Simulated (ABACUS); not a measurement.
System: CdI2-type SnS2, space group P-3m1, 3 atoms in the cell. The cell is scaled at fixed shape and fractional positions. At 22.43 Å³/atom, a = 3.639 Å, c = 5.868 Å (hexagonal axes). Method: HLE16, PseudoDojo NC SR 0.4.1 PBE standard, no spin polarisation, no spin-orbit coupling, 6×6×4 k mesh, 993 eV cutoff, Fermi-Dirac smearing of 0.05 eV (ABACUS 3.10.1).

At 22.43 Å³/atom the lowest conduction levels at the points plotted lie 1.98 eV (L), 2.15 eV (M), 2.53 eV (K) and 2.54 eV (Γ) above the valence top at Γ.

**How does each level move from 21.09 Å³/atom to 23.78 Å³/atom?**

L falls by 0.34 eV, M falls by 0.30 eV, K falls by 0.40 eV and Γ falls by 0.77 eV. Straight lines against ln V have slopes of −2.8 eV at L, −2.5 eV at M, −3.4 eV at K and −6.4 eV at Γ. The lowest is the one at L, over the whole range, so among these points the gap stays indirect.

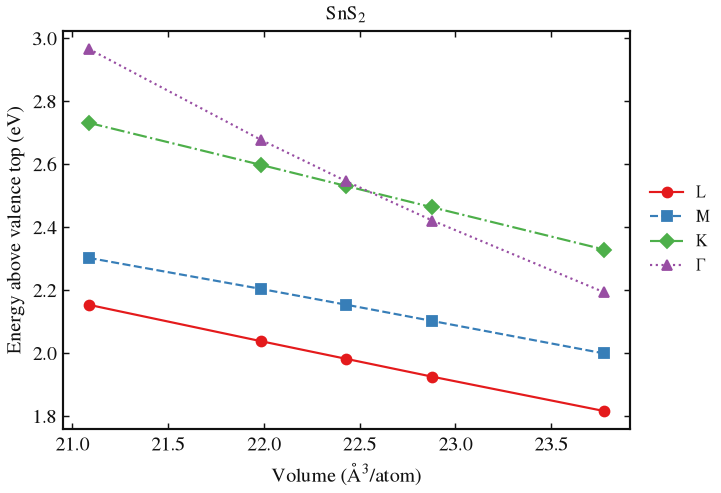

Lowest conduction level at each named k point, counted from the valence-band top at Γ.

```csv
volume,L (eV),M (eV),K (eV),Γ (eV)
21.09 Å³/atom,2.15,2.30,2.73,2.96
21.98 Å³/atom,2.04,2.20,2.60,2.68
22.43 Å³/atom,1.98,2.15,2.53,2.54
22.88 Å³/atom,1.92,2.10,2.46,2.42
23.78 Å³/atom,1.81,2.00,2.33,2.19
```

The potentials were made for a functional far from this one. The potentials were made for another functional. Spin-orbit coupling is left out, which matters for Sn.

Wall times with 3 atoms in the input: HLE16 equation of state (4 runs), 8.6 to 13 s each; HLE16 band structure, 17 s. They ran on 4 MPI ranks of Intel Xeon Platinum 8375C (Ice Lake). Launch command: `OMP_NUM_THREADS=1 mpirun -np 4 abacus > log`. Each time covers all that its run computed. The hosts were shared with other jobs.
